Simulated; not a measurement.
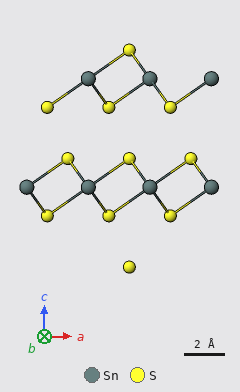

Crystalline SnS₂ (set up in P-3m1) (coarse preliminary run), before the relaxation. The picture is a ball-and-stick view of the atoms within 5.8 Å of the atom that moves most (axes of the cell of the calculation), seen along the b axis.

Method: DFT PBE, scalar-relativistic, plane waves, PAW.

Input
```yaml
crystal:
  lattice:
    - [3.5983003419, 0.0, 0.0]
    - [-1.7991501709, 3.1162195065, 0.0]
    - [0.0, 0.0, 5.494]
  atoms:
    - { symbol: Sn, position: [0.0, 0.0, 0.0] }
    - { symbol: S, position: [0.6666666667, 0.3333333333, 0.2639] }
    - { symbol: S, position: [0.3333333333, 0.6666666667, 0.7361] }
basis:
  ecutwfc: 420
kpoints:
  mp_grid: { grid: [6, 6, 4] }
hamiltonian:
  xc: pbe
scf:
  occupations: { method: gaussian, width: 0.1 }
output:
  forces: true
  stress: true
  eigenvalues: true
relax:
  adjacent_minimum: "off"
  f_tol: 0.05
  max_steps: 80
  cell: { stress_tol: 0.5 }
```

Command:
```bash
dft run input.yaml --threads 1 --pin off --max-ram 2560MiB --backend cpu --events-out ev --progress --plain --runs-dir out
```

> Predict the outcome.

Over 7 accepted moves (9 points after the start) the energy falls by 86.8 meV per atom. The largest force component goes from 0.45 to 0.048 eV/Å. Pressure: 9.24 GPa at the start and −0.12 GPa at the end. The SCF was repeated twice at an unchanged geometry on a basis and grid sized afresh for the cell, which shifted the energy by 3.1 meV per atom at most. The largest moves relative to the cell, 0.33 Å, are those of S2 and S3. S2 goes along −c. Sn stays in place. Cell: a = b 3.598 → 3.703 Å (+2.9 %), c 5.494 → 6.878 Å (+25.2 %). Volume +32.6 %. Some distances before and after: Sn1–S2 2.533 → 2.601 Å. The space group stays P-3m1 (No. 164).

The end point in the same view:

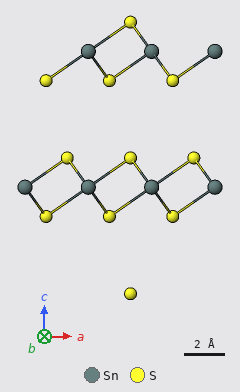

Limits of the set-up: without a dispersion correction the spacing of layers or molecules that only dispersion holds together is unreliable.

Cost: a run of the PBE cell relaxation behind this (3 atoms in its input) took 23 s (wall time) on one thread of Arm Neoverse V1, with a peak memory of 0.34 GiB. The host was shared, so the time is rough. The program was a development build.
